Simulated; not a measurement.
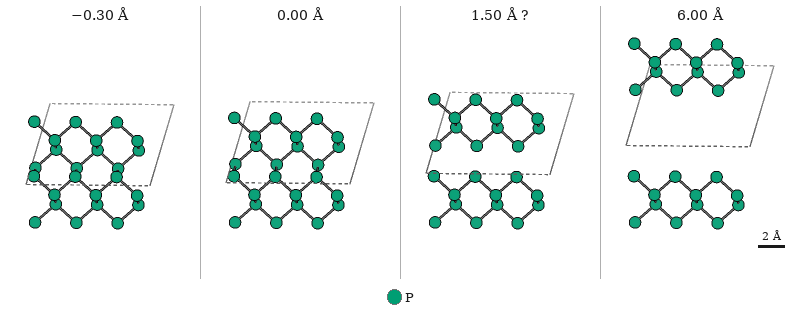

Energy scan for crystalline P (Pmna), in which the crystal is pulled apart rigidly along the normal of the (0 1 1) plane of the conventional cell, at a cut between a plane of P below and one of P above, 0.57 Å apart. One cut stands in each cell, which starts 9.2 Å high; nothing is relaxed, and the dashed outline marks the cut. The picture is a ball-and-stick view of the layers on both sides of the cut, seen from the side, nearly along the cut plane.

These are results of DFT PBEsol, scalar-relativistic, plane waves, PAW, not measurements. Set-up: plane-wave cutoff 420 eV; k-point mesh 8 × 1 × 3; occupations gaussian; smearing width 0.05 eV; no spin polarisation. Energies (free energies at the smearing named) are counted from the cell as listed in its source, which wasn't relaxed.

```csv
opening (Å),ΔE per area (J/m²)
−0.30,0.005
−0.15,−0.001
0.00,0.000
0.25,0.015
0.50,0.045
0.75,0.084
1.00,0.121
1.50,?
2.00,0.220
3.00,0.253
4.50,0.260
6.00,0.260
```

Q: Fill in the missing row.

A: A straight line between the two neighbours gives 0.170 J/m². A cubic through the four nearest rows (0.75, 1.00, 2.00, 3.00) gives, with Lagrange weights, (−0.5333)(0.084) + (1.1250)(0.121) + (0.4500)(0.220) + (−0.0417)(0.253) = 0.180 J/m². The calculation gives 0.181 J/m², so the cubic is 0.001 J/m² too low and the straight line 0.011 J/m² too low, as the curve bends downwards here.

The whole profile:

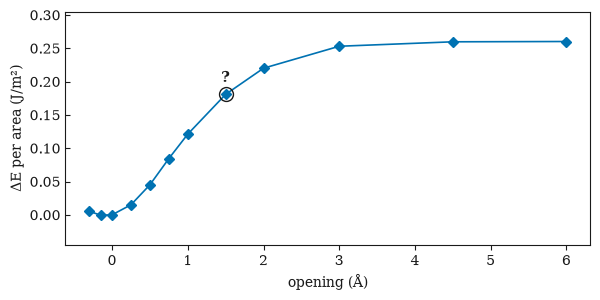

Limits of the set-up: without a dispersion correction the spacing of layers or molecules that only dispersion holds together is unreliable.

Timing: 12 of the runs behind this (PBEsol single point; inputs of 8 atoms) took 14 to 34 s of wall time each (median 18 s), on 2 threads of Arm Neoverse V1. Launch command: `dft run input.yaml --threads 2 --pin off --max-ram 5120MiB --backend cpu --events-out ev --progress --plain --runs-dir out`. The hosts were shared, and the program was a development build.
